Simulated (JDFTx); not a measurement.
**GaN: 7 runs along one coordinate**

System: GaN (P6₃mc, 4 atoms in the cell).
Method: Kohn-Sham DFT of a periodic cell, PBEsol, PseudoDojo-SR-PBEsol-0.4.1-standard, no spin polarisation (JDFTx 1.7.0 (patched build)).

The 7 runs differ only in the geometry, by an even scaling of the cell at fixed fractional positions. The structure derives from an entry of the Crystallography Open Database.

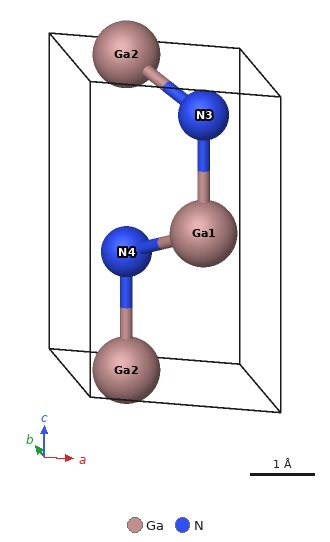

Figure 1. The structure of run 4 (ball-and-stick view of the cell of the calculation, seen slightly off an axis; atoms are numbered from 1 in the order of the input). An atom can appear more than once, as a periodic image.

### Input of run 4
```
lattice \
    6.0093290763    -3.0046645382     0.0000000000 \
    0.0000000000     5.2042316397     0.0000000000 \
    0.0000000000     0.0000000000     9.7623251598
coords-type Lattice
ion Ga     0.6666666667     0.3333333333     0.5000000000 1
ion Ga     0.3333333333     0.6666666667     0.0000000000 1
ion N      0.6666666667     0.3333333333     0.8750000000 1
ion N      0.3333333333     0.6666666667     0.3750000000 1

ion-species pseudo/Ga.upf
ion-species pseudo/N.upf
elec-cutoff 42 336
elec-ex-corr gga-PBEsol
kpoint-folding 10 10 5
elec-smearing Fermi 0.0018374661
elec-n-bands 25
electronic-SCF nIterations 100 energyDiffThreshold 1e-09
electronic-minimize nIterations 30 energyDiffThreshold 1e-7
forces-output-coords Cartesian

dump-name run.$VAR
dump End Ecomponents EigStats BandEigs Kpoints Forces Stress
```

Command:
```bash
jdftx -c 1 -i GaN.in -o GaN.out
```

Run 5 differs from it as follows:
```diff
-    6.0093290763    -3.0046645382     0.0000000000 \
-    0.0000000000     5.2042316397     0.0000000000 \
-    0.0000000000     0.0000000000     9.7623251598
+    6.0491271174    -3.0245635587     0.0000000000 \
+    0.0000000000     5.2386977543     0.0000000000 \
+    0.0000000000     0.0000000000     9.8269782040
```

### Results, with one run withheld

```tsv
run	volume per atom (Å³)	free energy per atom, from the lowest run given (meV)	pressure (GPa)	gap on the mesh (eV)
1	10.632	32.75	14.92	2.37
2	10.858	15.29	9.86	2.22
3	11.084	4.60	5.32	2.09
4	11.310	0.00	1.23	1.95
5	11.537	?	?	?
6	11.763	6.66	−5.73	1.68
7	11.989	16.86	−8.70	1.56
```

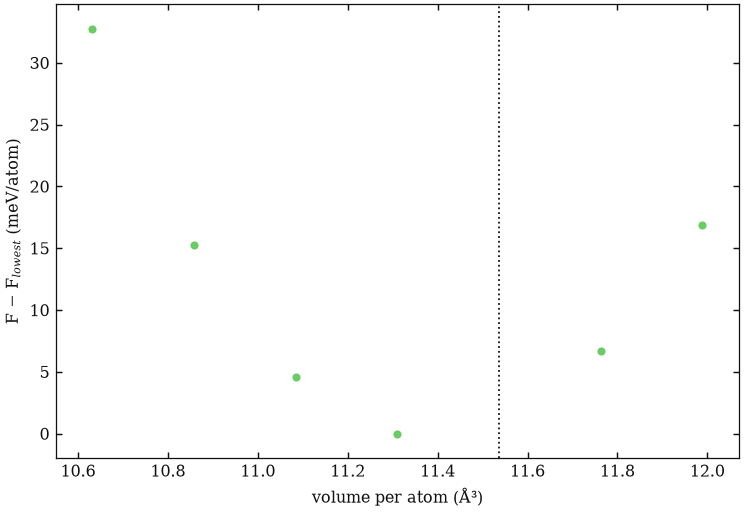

Figure 2. Free energy per atom of the runs given; the dotted line marks run 5.

Fit the runs given and predict run 5.

A cubic polynomial in V^(−2/3) (the Birch–Murnaghan form), fitted to the 6 runs given, misses them by under 0.01 meV per atom. With x = V^(−2/3) − 0.19910 Å⁻², it reads F = 0.57627 + 1159.6 x + 3.8687e+05 x² + 3.7831e+05 x³ (meV per atom). At run 5 it gives 0.87 meV per atom, and the run itself gives 0.87. The slope of the fit gives a pressure −dF/dV of −2.43 GPa there, and the run prints −2.43 GPa. The fit has its minimum at 11.385 Å³ per atom, where V d²F/dV² gives 188 GPa. Cell shape and fractional positions are held, so this is the stiffness under even scaling; the relaxed bulk modulus wasn't computed. The gap on the mesh goes, without turning, from 2.37 eV in run 1 to 1.56 eV in run 7; run 5 has 1.82 eV. These are gaps of this functional on this mesh, which can miss the band edges; they aren't the measured gap.

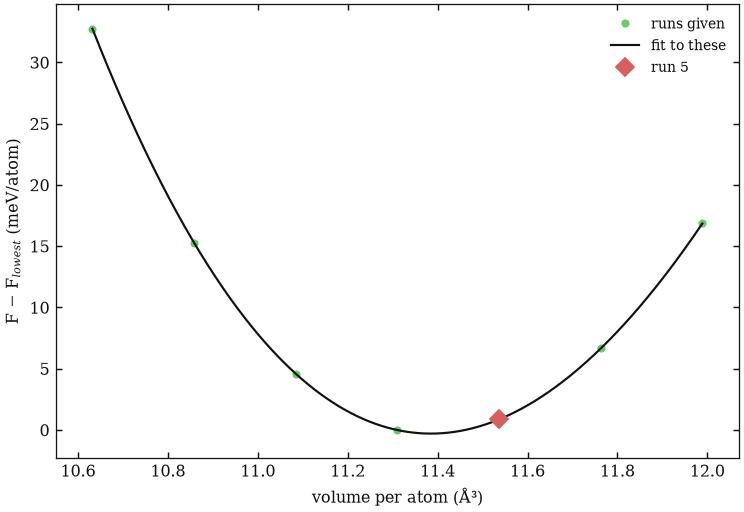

Figure 3. The fit and the withheld run.

### Some lines of the output (run 5)
```
[...]
unit cell volume = 311.413
     Etot =     -154.2937260990541120
        F =     -154.2937260990620132
	HOMO-LUMO gap: +0.066701
	Optical gap  : +0.066701 at state 0 ( [ +0.000000 +0.000000 +0.000000 ] spin 0 )
```

Timing: 7 timed runs behind this (PBEsol equation of state; inputs of 4 atoms) took 2.8 to 3 min of wall time each (median 2.9 min), on one thread of Arm Neoverse V1. The hosts were shared with other jobs, which can slow a run.
